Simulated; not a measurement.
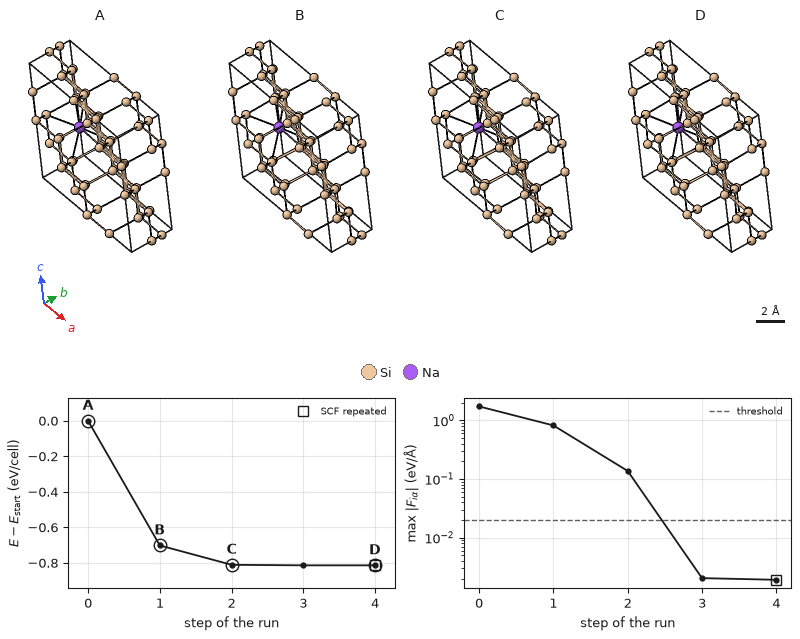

Frames of a relaxation of a defect cell of composition NaSi32 (cell charge +1), marked on the history of the run. Style: ball-and-stick. Shown: the cell of the calculation (origin shifted), slightly off an axis.

Case: Na interstitial, charge +1, atoms relaxed.

The calculation used DFT PBE, scalar-relativistic, plane waves, PAW. Set-up: plane-wave cutoff 420 eV; k-point mesh 2 × 2 × 2; occupations gaussian; smearing width 0.02 eV; mesh shifted by (0.5, 0.5, 0.5); no spin polarisation; atoms relaxed in a fixed cell; force threshold 0.02 eV/Å; at most 60 steps.

**Describe the path.**

The largest moves, 0.15 Å, are those of Si atoms. Largest moves by element: Si 0.15 Å, Na 0.14 Å. The cell doesn't change. Near-neighbour distances that change, for instance: Na–Si 2.270 → 2.515 Å, Na–Si 2.317 → 2.515 Å, Na–Si 2.600 → 2.782 Å, Na–Si 2.871 → 2.783 Å. Bond angles that change, for instance: Si–Si–Si 109.5° → 114.1°, Si–Si–Na 72.8° → 68.2°, Si–Si–Na 71.6° → 68.2°. Over 3 accepted moves (4 points after the start) the energy falls by 0.813 eV per cell of the calculation. Largest force component: 1.7 eV/Å at the start, 0.0019 eV/Å at the end. 1 step only repeated the SCF at the same geometry. The run took 41 s on 8 threads of AMD EPYC 7R43 64-Core Processor (Zen 3) (shared host), peak memory 1.6 GiB. From step 0 to 1: Si atoms move most (0.11 Å), energy −0.701 eV per cell of the calculation. From step 1 to 2: the Na atom moves most (0.07 Å), energy −0.109 eV per cell of the calculation. From step 2 to 4: the Na atom moves most (0.03 Å), energy −3.1 meV per cell of the calculation.

```csv
step,"E − E(0), meV/atom","largest force component, eV/Å",note
0,0.00,1.7384,
1,-21.26,0.8237,
2,-24.55,0.1375,
3,-24.65,0.0020,
4,-24.65,0.0019,"same geometry, SCF repeated"
```

Limits of the set-up: the cell is charged, on a uniform background, and energies carry no finite-size correction.
